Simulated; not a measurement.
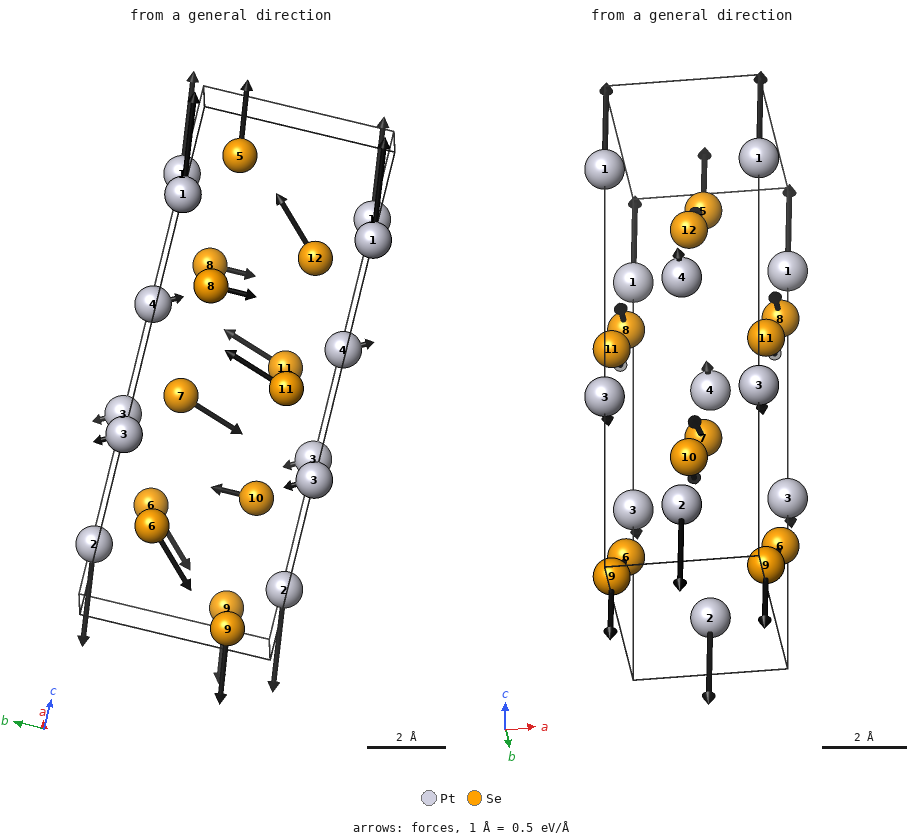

The crystal in a spheres-only representation, seen from two general directions. The frame is the simulation cell; atoms at its boundary are shown with their periodic copies. The arrows are the computed forces on the atoms.

System: PtSe₂. The numbers come from DFT PBE, scalar-relativistic, plane waves, PAW, using 420 eV cutoff, k-point mesh 13×9×4, Gaussian smearing of 0.15 eV, no spin polarisation.

Question: Has this structure been optimised to equilibrium?

Answer: No. The atoms still feel forces of up to about 1.1 eV/Å, far above a usual threshold of 0.01 to 0.03 eV/Å.

Question: Identify the atom with the maximum force.

Answer: Pt1 and Pt2, about 1.1 eV/Å.

The structure comes from a structure as deposited in the Crystallography Open Database. The cell was then strained or its atoms displaced on purpose. An electronic-structure calculation with the program was run on it.

Time and hardware: the PBE single point behind this (12 atoms in its input) took 97 s of wall time on 2 threads of virtual AMD Turin (Zen 5), with a peak memory of 2.5 GiB. The host was shared, so the time is rough. The program was a development build.
